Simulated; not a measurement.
**Single-point calculation of InGaP2 (part 2 of 2)**

InGaP2 (R3m, 64 atoms in the cell); DFT PBE, scalar-relativistic, plane waves, PAW, no spin polarisation; cutoff 420 eV, 2×1×1 k-mesh, Gaussian smearing of 0.05 eV. The structure derives from a Materials Project entry.

### The program's output, continued
```
  k-point 0: bands = ["-8.0501", "-8.0482", "-8.0482", "-8.0467", "-8.0467", "-8.0464", "-8.0459", "-8.0436", "-8.0424", "-8.0424", ... 123 levels left out ..., "-7.4056", "-7.3982", "-7.3982", "-7.3982", "-7.3982", "-7.3978", "-7.3978", "-7.3977", "-7.3977", "-7.3806", "-7.3802", "-7.3783", "-7.3779", "-7.3714", "-7.3714", "-7.3710", "-7.3710", "-7.3709", "-7.3709", "-7.3709", "-7.3709", "-7.3555", "-7.3555", "-7.3553", "-7.3550", "-7.3538", "-7.3538", "-5.1452", "-4.6007",
      "-4.5284", "-4.5284", "-4.2971", "-4.0694", "-4.0694", "-3.7167", "-3.7167", "-3.4988", "-3.4988", "-3.3946", "-3.3558", "-3.3343", "-3.3343", "-3.3330", "-3.3330", "-3.3074", "-3.3074", "-3.2202", "-2.9833", "-2.9323", "-2.9323", "-2.8772", "-2.8772", "-2.7925", "-2.7925", "-2.7924", "-2.7924", "-2.6453", "-2.6174", "-2.6174", "0.2827", "0.4864", "0.4864", "0.4885", "0.4885", "0.5766", "0.5809", "0.5809", "0.6602", "0.6602",
      "0.7061", "0.7411", "0.7411", "0.8524", "1.0695", "1.0695", "1.0709", "1.0709", "1.3327", "1.3836", "1.3836", "1.6501", "1.6501", "1.8311", "1.8311", "2.6810", "2.6810", "2.7807", "3.1294", "3.1337", "3.1337", "3.3281", "3.3281", "3.4527", "3.4527", "3.6631", "3.6873", "3.6873", "3.7360", "3.7360", "3.8053", "3.8121", "3.8121", "3.8131", "3.8131", "3.9011", "3.9011", "4.0285", "4.0285", "4.0614",
      "4.0614", "4.1655", "4.1889", "4.3070", "4.3070", "4.3080", "4.3080", "4.5508", "4.5591", "4.5591", "4.6971", "4.6971", "4.6980", "4.6980", "4.8171", "4.8171", "4.8534", "4.8534", "4.9083", "4.9083", "4.9154", "4.9154", "5.0570", "5.3889", "5.3889", "5.4002", "5.4002", "5.4010", "5.4010", "5.4934", "5.4954", "5.5691", "5.6539", "5.7079", "5.7099", "5.8553", "5.8553", "5.9238", "5.9238", "5.9284",
      "5.9284", "6.2724", "6.2740", "6.4769", "6.6478", "6.6494", "7.2000", "7.7872", "7.8957", "8.2475", "8.3758", "8.3944", "8.3944", "8.3967", "8.3967", "8.5385", "8.5385", "8.6551", "8.6642", "8.6873", "8.6873", "8.9664", "9.0581", "9.0581", "9.0594", "9.0594", "9.0943", "9.0943", "9.2575", "9.2575", "9.4223", "9.4223", "9.4470", "9.4470", "9.4484", "9.4484", "9.5001", "9.5464", "9.5464", "9.6704",
      "9.6704", "9.8626", "9.8626", "10.4288", "10.4288", "10.4632", "10.4632", "10.5314", "10.7310", "10.7310", "10.7910"]
  k-point 1: bands = ["-8.0432", "-8.0432", "-8.0429", "-8.0429", "-8.0428", "-8.0428", "-8.0426", "-8.0426", "-8.0419", "-8.0419", ... 123 levels left out ..., "-7.4009", "-7.4007", "-7.4007", "-7.3961", "-7.3961", "-7.3958", "-7.3958", "-7.3916", "-7.3916", "-7.3915", "-7.3915", "-7.3764", "-7.3764", "-7.3762", "-7.3762", "-7.3738", "-7.3738", "-7.3737", "-7.3737", "-7.3689", "-7.3689", "-7.3685", "-7.3685", "-7.3685", "-7.3685", "-7.3680", "-7.3680", "-4.6678", "-4.6678",
      "-4.2329", "-4.2329", "-4.1169", "-4.1169", "-4.0869", "-4.0869", "-3.8040", "-3.8040", "-3.8033", "-3.8033", "-3.6952", "-3.6952", "-3.3851", "-3.3851", "-3.2428", "-3.2428", "-3.0455", "-3.0455", "-3.0435", "-3.0435", "-3.0158", "-3.0158", "-2.7804", "-2.7804", "-2.7608", "-2.7608", "-2.7087", "-2.7087", "-2.7080", "-2.7080", "0.4752", "0.4752", "0.5452", "0.5452", "0.6700", "0.6700", "0.7544", "0.7544", "0.7723", "0.7723",
      "1.1131", "1.1131", "1.1941", "1.1941", "1.1949", "1.1949", "1.2511", "1.2511", "1.9068", "1.9068", "1.9962", "1.9962", "2.0645", "2.0645", "2.4703", "2.4703", "2.5661", "2.5661", "2.8805", "2.8805", "3.2016", "3.2016", "3.2158", "3.2158", "3.2279", "3.2279", "3.2893", "3.2893", "3.4681", "3.4681", "3.5376", "3.5376", "3.5808", "3.5808", "4.0194", "4.0194", "4.1367", "4.1367", "4.1367", "4.1367",
      "4.1803", "4.1803", "4.2155", "4.2155", "4.2574", "4.2574", "4.3096", "4.3096", "4.3158", "4.3158", "4.3298", "4.3298", "4.4408", "4.4408", "4.6526", "4.6526", "4.7178", "4.7178", "4.7434", "4.7434", "4.7891", "4.7891", "4.8354", "4.8354", "4.9197", "4.9197", "5.0255", "5.0255", "5.0616", "5.0616", "5.2668", "5.2668", "5.3445", "5.3445", "5.3562", "5.3562", "5.5321", "5.5321", "5.6750", "5.6750",
      "5.6932", "5.6932", "5.9310", "5.9310", "6.2806", "6.2806", "8.8496", "8.8496", "8.8996", "8.8996", "8.9102", "8.9102", "9.1658", "9.1658", "9.2727", "9.2727", "9.2864", "9.2864", "9.2968", "9.2968", "9.3980", "9.3980", "9.4444", "9.4444", "9.4605", "9.4605", "9.5836", "9.5836", "9.7298", "9.7298", "9.7323", "9.7323", "9.7625", "9.7625", "9.8117", "9.8117", "9.8292", "9.8292", "10.0491", "10.0491",
      "10.1046", "10.1046", "10.1792", "10.1792", "10.4793", "10.4793", "10.4856", "10.4856", "10.6392", "10.6392", "10.8304"]
```

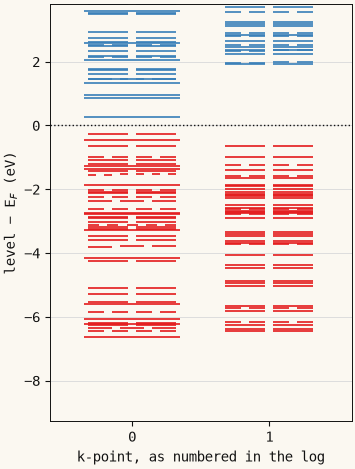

**Figure 1.** Kohn–Sham levels near the Fermi level (dotted) at the few k-points that the log prints; levels within 0.02 eV of each other stand side by side. Among these points the highest filled and lowest empty levels are 0.55 eV apart, which is the gap on the mesh.

This output came from the following input.

### Input file
```yaml
crystal:
  lattice:
    - [8.109488, 1.0e-06, -1.0e-06]
    - [2.027372, 1.170504, -13.268686]
    - [0.0, 14.046044, -1.0e-06]
  atoms:
    - { symbol: In, position: [0.187593, 0.249628, 0.062531] }
    - { symbol: In, position: [0.687593, 0.249628, 0.062531] }
    - { symbol: In, position: [0.437593, 0.249628, 0.312531] }
    - { symbol: In, position: [0.562593, 0.749628, 0.187531] }
    - { symbol: In, position: [0.937593, 0.249629, 0.312531] }
    - { symbol: In, position: [0.062593, 0.749628, 0.187531] }
    - { symbol: In, position: [0.687593, 0.249628, 0.562531] }
    - { symbol: In, position: [0.812593, 0.749628, 0.437531] }
    - { symbol: In, position: [0.187593, 0.249629, 0.562531] }
    - { symbol: In, position: [0.312593, 0.749628, 0.437531] }
    - { symbol: In, position: [0.937593, 0.249628, 0.812531] }
    - { symbol: In, position: [0.062593, 0.749628, 0.687531] }
    - { symbol: In, position: [0.437593, 0.249629, 0.812531] }
    - { symbol: In, position: [0.562593, 0.749628, 0.687531] }
    - { symbol: In, position: [0.312593, 0.749628, 0.937531] }
    - { symbol: In, position: [0.812593, 0.749628, 0.937531] }
    - { symbol: Ga, position: [8.2e-05, 0.999672, 2.7e-05] }
    - { symbol: Ga, position: [0.500082, 0.999673, 2.7e-05] }
    - { symbol: Ga, position: [0.250082, 0.999672, 0.250027] }
    - { symbol: Ga, position: [0.375082, 0.499672, 0.125027] }
    - { symbol: Ga, position: [0.750082, 0.999673, 0.250027] }
    - { symbol: Ga, position: [0.875082, 0.499672, 0.125027] }
    - { symbol: Ga, position: [0.500082, 0.999672, 0.500027] }
    - { symbol: Ga, position: [0.625082, 0.499672, 0.375027] }
    - { symbol: Ga, position: [8.2e-05, 0.999673, 0.500027] }
    - { symbol: Ga, position: [0.125082, 0.499672, 0.375027] }
    - { symbol: Ga, position: [0.750082, 0.999672, 0.750027] }
    - { symbol: Ga, position: [0.875082, 0.499672, 0.625027] }
    - { symbol: Ga, position: [0.250082, 0.999673, 0.750027] }
    - { symbol: Ga, position: [0.375082, 0.499673, 0.625027] }
    - { symbol: Ga, position: [0.125082, 0.499672, 0.875027] }
    - { symbol: Ga, position: [0.625082, 0.499672, 0.875027] }
    - { symbol: P, position: [0.044841, 0.820636, 0.014947] }
    - { symbol: P, position: [0.544841, 0.820637, 0.014947] }
    - { symbol: P, position: [0.294841, 0.820636, 0.264947] }
    - { symbol: P, position: [0.419841, 0.320636, 0.139947] }
    - { symbol: P, position: [0.794841, 0.820637, 0.264947] }
    - { symbol: P, position: [0.919841, 0.320636, 0.139947] }
    - { symbol: P, position: [0.544841, 0.820636, 0.514947] }
    - { symbol: P, position: [0.669841, 0.320636, 0.389947] }
    - { symbol: P, position: [0.044841, 0.820637, 0.514947] }
    - { symbol: P, position: [0.169841, 0.320636, 0.389947] }
    - { symbol: P, position: [0.794841, 0.820636, 0.764947] }
    - { symbol: P, position: [0.919841, 0.320636, 0.639947] }
    - { symbol: P, position: [0.294841, 0.820637, 0.764947] }
    - { symbol: P, position: [0.419841, 0.320636, 0.639947] }
    - { symbol: P, position: [0.169841, 0.320636, 0.889947] }
    - { symbol: P, position: [0.669841, 0.320636, 0.889947] }
    - { symbol: P, position: [0.236235, 0.055061, 0.078745] }
    - { symbol: P, position: [0.736235, 0.055061, 0.078745] }
    - { symbol: P, position: [0.486235, 0.055061, 0.328745] }
    - { symbol: P, position: [0.611235, 0.555061, 0.203745] }
    - { symbol: P, position: [0.986235, 0.055061, 0.328745] }
    - { symbol: P, position: [0.111235, 0.555061, 0.203745] }
    - { symbol: P, position: [0.736235, 0.055061, 0.578745] }
    - { symbol: P, position: [0.861235, 0.555061, 0.453745] }
    - { symbol: P, position: [0.236235, 0.055061, 0.578745] }
    - { symbol: P, position: [0.361235, 0.555061, 0.453745] }
    - { symbol: P, position: [0.986235, 0.055061, 0.828745] }
    - { symbol: P, position: [0.111235, 0.555061, 0.703745] }
    - { symbol: P, position: [0.486235, 0.055061, 0.828745] }
    - { symbol: P, position: [0.611235, 0.555061, 0.703745] }
    - { symbol: P, position: [0.361235, 0.555061, 0.953745] }
    - { symbol: P, position: [0.861235, 0.555061, 0.953745] }
basis:
  ecutwfc: 420
  fft_grid_basis: typed
kpoints:
  mp_grid: { grid: [2, 1, 1] }
hamiltonian:
  xc: pbe
  pseudopotentials: { kind: paw }
scf:
  occupations: { method: gaussian, width: 0.05 }
output:
  forces: true
  stress: false
  eigenvalues: true
  bader: false
  write_density: true
  volumetric_format: npy
```

Launch command:
```bash
dft run input.yaml --threads 8 --pin off --max-ram 16384MiB --backend cpu --events-out ev --progress --plain --runs-dir out
```

### Key numbers

| quantity | value |
| --- | --- |
| outcome | converged |
| space group (tolerance 0.01 Å) | R3m (160) |
| electrons treated | 576 |
| free energy | −174293.5751 eV |
| Fermi energy | 6.926 eV |
| gap on the k-point mesh | 0.55 eV |
| largest force (length of the vector) | 0.074 eV/Å |
| hardware | 8 threads of Arm Neoverse V1, 24 GiB of memory available, shared host |
| wall time | 22 s (CPU time 2.6 min) |
| peak memory | 5.3 GiB |

Warnings of the run: the structure was made exactly symmetric.
